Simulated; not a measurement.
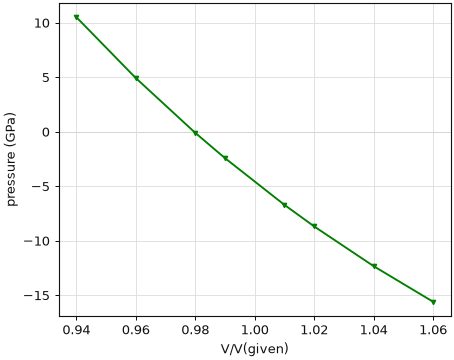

**Figure.** Pressure against V/V(given) for TiRu, space group Pm-3m (No. 221).

V(given) is 14.42 Å³/atom.

The pressure falls from 10.5 GPa at V/V(given) 0.94 to −15.6 GPa at 1.06, and changes sign near 0.98. The volume at zero pressure from a fit of the pressures is 14.1 Å³/atom. The bulk modulus from that fit is 234 GPa.

How it was computed, with an electronic-structure code: periodic Kohn-Sham DFT of a crystal at fixed atoms, scaled to the stated factor times the given cell; pressure positive in compression. Level: PBEsol.

method all-electron PAW; relativity scalar; k mesh 12×12×12; occupations Fermi–Dirac; smearing width 0.05 eV; nucleus Gaussian.

Cell as given: a = 3.067 Å, b = 3.067 Å, c = 3.067 Å, α = 90.00°, β = 90.00°, γ = 90.00°; 2 atoms.

Time and hardware: 8 timed runs behind this (inputs of 2 atoms) needed 9 to 13 s of wall time each (median 10 s), on one thread of Arm Neoverse V2. The hosts were shared with other jobs. The program was a development build.
